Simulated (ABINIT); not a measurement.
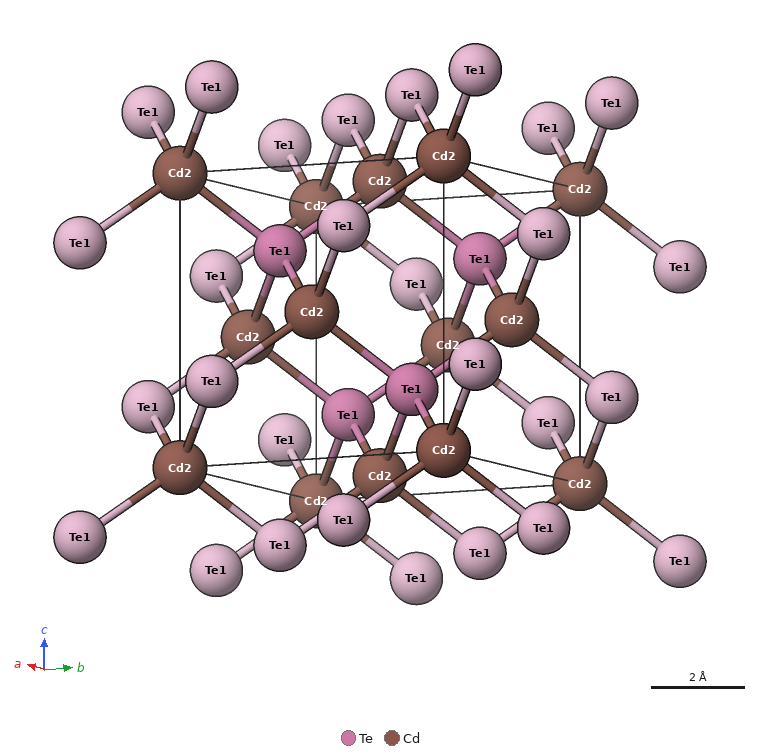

**Figure 1.** The starting structure (ball-and-stick view of the cell 4 times as large as that of the calculation, set on its symmetry axes, seen at an oblique angle; neighbours outside the cell are drawn fainter; atoms are numbered from 1 in the order of the input). Near neighbours in the crystal (not all of them lie inside the picture): Te has 4 Cd at 2.78 Å; Cd has 4 Te at 2.78 Å.

**Run report: CdTe, geometry relaxation (part 1 of 2)**

System: CdTe (F-43m, 2 atoms in the cell).
Method: Kohn-Sham DFT of a periodic cell, LDA, JTH PAW LDA v2.0, no spin polarisation (ABINIT 10.8.3).

The structure derives from an entry of the Crystallography Open Database.

Output:
```
.Version 10.8.3 of ABINIT
 Symmetries : space group F-4 3 m (#216); Bravais cF (face-center cubic)
================================================================================
 Values of the parameters that define the memory need of the present run
     intxc =       0    ionmov =      22      iscf =      17    lmnmax =      18
     lnmax =       6     mgfft =      30  mpssoang =       3    mqgrid =    3001
     natom =       2  nloc_mem =       2    nspden =       1   nspinor =       1
    nsppol =       1      nsym =      24    n1xccc =       1    ntypat =       2
    occopt =       3   xclevel =       1
       mpw =        1123          nfft =       27000          nkpt =          10
 PAW method is used; the additional fine FFT grid is defined by:
   mgfftf=        45    nfftf =     91125
================================================================================
================================================================================

--------------------------------------------------------------------------------
------------- Echo of variables that govern the present computation ------------
--------------------------------------------------------------------------------
 -outvars: echo values of preprocessed input variables --------
            acell      1.8897261259E+00  1.8897261259E+00  1.8897261259E+00 Bohr
              amu      1.27600000E+02  1.12411000E+02
          chkprim           0
      chksymtnons           0
          dilatmx      1.08000000E+00
             ecut      1.20000000E+01 Hartree
           ecutsm      5.00000000E-01 Hartree
           ionmov          22
              ixc           7
         kptrlatt        5    0    0      0    5    0      0    0    5
          kptrlen      4.28264330E+01
            natom           2
            nband          13
            ngfft          30      30      30
          ngfftdg          45      45      45
             nkpt          10
            nstep          80
             nsym          24
            ntime          50
           ntypat           2
           occopt           3
          optcell           2
        pawecutdg      2.40000000E+01 Hartree
           prtden           0
        prtebands           0
           prteig           0
            prtwf           0
            rprim      0.0000000000E+00  3.2050000000E+00  3.2050000000E+00
                       3.2050000000E+00  0.0000000000E+00  3.2050000000E+00
                       3.2050000000E+00  3.2050000000E+00  0.0000000000E+00
          spgroup         216
           tolmxf      2.00000000E-05
           tolsym      1.00000000E-06
           tolvrs      1.00000000E-12
           tsmear      1.83747000E-03 Hartree
            typat      1  2
           useylm           1
           xangst      4.8075000000E+00  4.8075000000E+00  4.8075000000E+00
                       0.0000000000E+00  0.0000000000E+00  0.0000000000E+00
            xcart      9.0848583503E+00  9.0848583503E+00  9.0848583503E+00
                       0.0000000000E+00  0.0000000000E+00  0.0000000000E+00
             xred      7.5000000000E-01  7.5000000000E-01  7.5000000000E-01
                       0.0000000000E+00  0.0000000000E+00  0.0000000000E+00
            znucl       52.00000   48.00000

================================================================================

 chkinp: Checking input parameters for consistency.

================================================================================
== DATASET  1 ==================================================================

--- !DatasetInfo
iteration_state: {dtset: 1, }
dimensions: {natom: 2, nkpt: 10, mband: 13, nsppol: 1, nspinor: 1, nspden: 1, mpw: 1123, }
cutoff_energies: {ecut:  12.0, pawecutdg:  24.0, }
electrons: {nelect:   1.80000000E+01, charge:   0.00000000E+00, occopt:   3.00000000E+00, tsmear:   1.83747000E-03, }
meta: {optdriver: 0, ionmov: 22, optcell: 2, iscf: 17, paral_kgb: 0, }
...

 Exchange-correlation functional for the present dataset will be:
  LDA: Perdew-Wang 92 LSD fit to Ceperley-Alder data - ixc=7
  J.P.Perdew and Y.Wang, PRB 45, 13244 (1992)

 Real(R)+Recip(G) space primitive vectors, cartesian coordinates (Bohr,Bohr^-1):
 R(1)=  0.0000000  6.0565722  6.0565722  G(1)= -0.0825549  0.0825549  0.0825549
 R(2)=  6.0565722  0.0000000  6.0565722  G(2)=  0.0825549 -0.0825549  0.0825549
 R(3)=  6.0565722  6.0565722  0.0000000  G(3)=  0.0825549  0.0825549 -0.0825549
 Unit cell volume ucvol=  4.4433518E+02 bohr^3
 Angles (23,13,12)=  6.00000000E+01  6.00000000E+01  6.00000000E+01 degrees

 Coarse grid specifications (used for wave-functions):

 getcut: wavevector=  0.0000  0.0000  0.0000  ngfft=  30  30  30
         ecut(hartree)=     13.997   => boxcut(ratio)=   2.08201

 Fine grid specifications (used for densities):

 getcut: wavevector=  0.0000  0.0000  0.0000  ngfft=  45  45  45
         ecut(hartree)=     27.994   => boxcut(ratio)=   2.15683

--- Pseudopotential description ------------------------------------------------
- pspini: atom type   1  psp file is ./Te.LDA_PW-JTH.xml
 Pseudopotential format is: paw10
 basis_size (lnmax)=  4 (lmn_size=  8), orbitals=   0   0   1   1
 Spheres core radius: rc_sph= 2.31107438
 Shapefunction is SIN type: shapef(r)=[sin(pi*r/rshp)/(pi*r/rshp)]**2
 Radius for shape functions =  2.10488624
 Compensation charge density is not taken into account in XC energy/potential

- pspini: atom type   2  psp file is ./Cd.LDA_PW-JTH.xml
 Pseudopotential format is: paw10
 basis_size (lnmax)=  6 (lmn_size= 18), orbitals=   0   0   1   1   2   2
 Spheres core radius: rc_sph= 2.50233826
 Shapefunction is BESSEL type: shapef(r,l)=aa(1,l)*jl(q(1,l)*r)+aa(2,l)*jl(q(2,l)*r)
 Radius for shape functions =  2.31074885
 Compensation charge density is not taken into account in XC energy/potential

   2.40960739E+03                                ecore*ucvol(ha*bohr**3)
--------------------------------------------------------------------------------

================================================================================

=== [ionmov=22] Limited-memory Broyden-Fletcher-Goldfarb-Shanno method
================================================================================

--- Iteration: ( 1/50) Internal Cycle: (1/1)
--------------------------------------------------------------------------------

---SELF-CONSISTENT-FIELD CONVERGENCE--------------------------------------------

--- !BeginCycle
iteration_state: {dtset: 1, itime: 1, icycle: 1, }
solver: {iscf: 17, nstep: 80, nline: 4, wfoptalg: 10, }
tolerances: {tolvrs: 1.00E-12, }
...

     iter   Etot(hartree)      deltaE(h)  residm     nres2
 ETOT  1  -56.059602914010    -5.606E+01 9.226E-02 1.470E+00
 ETOT  2  -56.129756215177    -7.015E-02 5.229E-03 2.157E-01
 ETOT  3  -56.129036750651     7.195E-04 2.680E-03 4.777E-02
 ETOT  4  -56.129165672006    -1.289E-04 2.693E-03 7.277E-03
 ETOT  5  -56.129255675588    -9.000E-05 2.953E-03 2.002E-04
 ETOT  6  -56.129284900571    -2.922E-05 2.150E-03 2.932E-05
 ETOT  7  -56.129294354422    -9.454E-06 1.602E-03 1.079E-05
 ETOT  8  -56.129297710624    -3.356E-06 1.009E-03 3.214E-06
 ETOT  9  -56.129299042171    -1.332E-06 5.693E-04 9.368E-08
 ETOT 10  -56.129299603823    -5.617E-07 3.436E-04 1.484E-07
 ETOT 11  -56.129299844324    -2.405E-07 2.271E-04 4.219E-08
 ETOT 12  -56.129299949270    -1.049E-07 1.367E-04 3.440E-08
 ETOT 13  -56.129299995888    -4.662E-08 1.306E-04 1.808E-09
 ETOT 14  -56.129300016865    -2.098E-08 6.859E-05 1.587E-09
 ETOT 15  -56.129300026472    -9.607E-09 7.873E-05 9.019E-10
 ETOT 16  -56.129300030867    -4.395E-09 3.829E-05 3.203E-10
 ETOT 17  -56.129300032924    -2.057E-09 4.844E-05 3.191E-11
 ETOT 18  -56.129300033878    -9.540E-10 2.211E-05 2.653E-10
 ETOT 19  -56.129300034336    -4.582E-10 3.014E-05 1.434E-10
 ETOT 20  -56.129300034553    -2.163E-10 1.351E-05 1.683E-10
 ETOT 21  -56.129300034657    -1.047E-10 1.891E-05 1.190E-10
 ETOT 22  -56.129300034708    -5.063E-11 8.540E-06 1.136E-10
 ETOT 23  -56.129300034733    -2.503E-11 1.194E-05 7.413E-11
 ETOT 24  -56.129300034745    -1.226E-11 5.436E-06 1.595E-10
 ETOT 25  -56.129300034751    -5.976E-12 7.569E-06 1.224E-10
 ETOT 26  -56.129300034753    -1.840E-12 3.476E-06 2.773E-11
 ETOT 27  -56.129300034755    -1.855E-12 4.816E-06 1.186E-11
 ETOT 28  -56.129300034755    -3.197E-13 2.231E-06 1.362E-12
 ETOT 29  -56.129300034756    -8.669E-13 3.073E-06 1.408E-12
 ETOT 30  -56.129300034756     1.563E-13 1.435E-06 1.301E-13

 At SCF step   30       nres2   =  1.30E-13 < tolvrs=  1.00E-12 =>converged.

 Cartesian components of stress tensor (hartree/bohr^3)
  sigma(1 1)= -8.48767545E-06  sigma(3 2)=  0.00000000E+00
  sigma(2 2)= -8.48767545E-06  sigma(3 1)=  0.00000000E+00
  sigma(3 3)= -8.48767545E-06  sigma(2 1)=  0.00000000E+00

--- !ResultsGS
iteration_state: {dtset: 1, itime: 1, icycle: 1, }
comment   : Summary of ground state results
lattice_vectors:
- [  0.0000000,   6.0565722,   6.0565722, ]
- [  6.0565722,   0.0000000,   6.0565722, ]
- [  6.0565722,   6.0565722,   0.0000000, ]
lattice_lengths: [   8.56529,    8.56529,    8.56529, ]
lattice_angles: [ 60.000,  60.000,  60.000, ] # degrees, (23, 13, 12)
lattice_volume:   4.4433518E+02
convergence: {deltae:  1.563E-13, res2:  1.301E-13, residm:  1.435E-06, diffor: null, }
etotal    :  -5.61293000E+01
entropy   :   0.00000000E+00
fermie    :  -8.81100374E-02
cartesian_stress_tensor: # hartree/bohr^3
- [ -8.48767545E-06,   0.00000000E+00,   0.00000000E+00, ]
- [  0.00000000E+00,  -8.48767545E-06,   0.00000000E+00, ]
- [  0.00000000E+00,   0.00000000E+00,  -8.48767545E-06, ]
pressure_GPa:   2.4972E-01
xred      :
- [  7.5000E-01,   7.5000E-01,   7.5000E-01, Te]
- [  0.0000E+00,   0.0000E+00,   0.0000E+00, Cd]
cartesian_forces: # hartree/bohr
- [ -0.00000000E+00,  -0.00000000E+00,  -0.00000000E+00, ]
- [ -0.00000000E+00,  -0.00000000E+00,  -0.00000000E+00, ]
force_length_stats: {min:   0.00000000E+00, max:   0.00000000E+00, mean:   0.00000000E+00, }
...

 Integrated electronic density in atomic spheres:
 ------------------------------------------------
 Atom  Sphere_radius  Integrated_density
    1        2.31107          3.21084463
    2        2.50234         10.48986268

---OUTPUT-----------------------------------------------------------------------

 Cartesian coordinates (xcart) [bohr]
  9.08485835030166E+00  9.08485835030166E+00  9.08485835030166E+00
  0.00000000000000E+00  0.00000000000000E+00  0.00000000000000E+00
 Reduced coordinates (xred)
  7.50000000000000E-01  7.50000000000000E-01  7.50000000000000E-01
  0.00000000000000E+00  0.00000000000000E+00  0.00000000000000E+00
 Cartesian forces (fcart) [Ha/bohr]; max,rms= 0.00000E+00 0.00000E+00 (free atoms)
 -0.00000000000000E+00 -0.00000000000000E+00 -0.00000000000000E+00
 -0.00000000000000E+00 -0.00000000000000E+00 -0.00000000000000E+00
 Gradient of E wrt nuclear positions in reduced coordinates (gred)
  0.00000000000000E+00  0.00000000000000E+00  0.00000000000000E+00
  0.00000000000000E+00  0.00000000000000E+00  0.00000000000000E+00
 Scale of Primitive Cell (acell) [bohr]
  1.88972612590778E+00  1.88972612590778E+00  1.88972612590778E+00
 Real space primitive translations (rprimd) [bohr]
  0.00000000000000E+00  6.05657223353444E+00  6.05657223353444E+00
  6.05657223353444E+00  0.00000000000000E+00  6.05657223353444E+00
  6.05657223353444E+00  6.05657223353444E+00  0.00000000000000E+00
 Unitary Cell Volume (ucvol) [Bohr^3]=  4.44335179586839E+02
 Angles (23,13,12)= [degrees]
  6.00000000000000E+01  6.00000000000000E+01  6.00000000000000E+01
 Lengths [Bohr]
  8.56528659415672E+00  8.56528659415672E+00  8.56528659415672E+00
 Stress tensor in cartesian coordinates (strten) [Ha/bohr^3]
 -8.48767544972366E-06  0.00000000000000E+00  0.00000000000000E+00
  0.00000000000000E+00 -8.48767544972366E-06  0.00000000000000E+00
  0.00000000000000E+00  0.00000000000000E+00 -8.48767544972193E-06
 Total energy (etotal) [Ha]= -5.61293000347560E+01

--- Iteration: ( 2/50) Internal Cycle: (1/1)
--------------------------------------------------------------------------------

---SELF-CONSISTENT-FIELD CONVERGENCE--------------------------------------------

--- !BeginCycle
iteration_state: {dtset: 1, itime: 2, icycle: 1, }
solver: {iscf: 17, nstep: 80, nline: 4, wfoptalg: 10, }
tolerances: {tolvrs: 1.00E-12, }
...

     iter   Etot(hartree)      deltaE(h)  residm     nres2
 ETOT  1  -56.129309858925    -5.613E+01 1.505E-06 6.738E-04
 ETOT  2  -56.129303652456     6.206E-06 1.036E-06 1.067E-04
 ETOT  3  -56.129302930862     7.216E-07 7.165E-07 1.567E-05
 ETOT  4  -56.129302770449     1.604E-07 4.370E-07 2.551E-06
 ETOT  5  -56.129302758348     1.210E-08 4.584E-07 2.869E-07
 ETOT  6  -56.129302761567    -3.219E-09 3.031E-07 1.936E-08
 ETOT  7  -56.129302761985    -4.184E-10 3.014E-07 3.646E-09
 ETOT  8  -56.129302762229    -2.436E-10 2.017E-07 6.050E-10
 ETOT  9  -56.129302762311    -8.229E-11 1.977E-07 2.376E-11
 ETOT 10  -56.129302762347    -3.551E-11 1.333E-07 3.488E-11
 ETOT 11  -56.129302762362    -1.567E-11 1.297E-07 4.954E-12
 ETOT 12  -56.129302762368    -6.274E-12 8.813E-08 5.393E-12
 ETOT 13  -56.129302762372    -3.737E-12 8.514E-08 4.939E-13

 At SCF step   13       nres2   =  4.94E-13 < tolvrs=  1.00E-12 =>converged.

 Cartesian components of stress tensor (hartree/bohr^3)
  sigma(1 1)= -7.56245219E-06  sigma(3 2)=  0.00000000E+00
  sigma(2 2)= -7.56245219E-06  sigma(3 1)=  0.00000000E+00
  sigma(3 3)= -7.56245219E-06  sigma(2 1)=  0.00000000E+00
```

Launch command: `abinit run.abi > log 2>&1`.
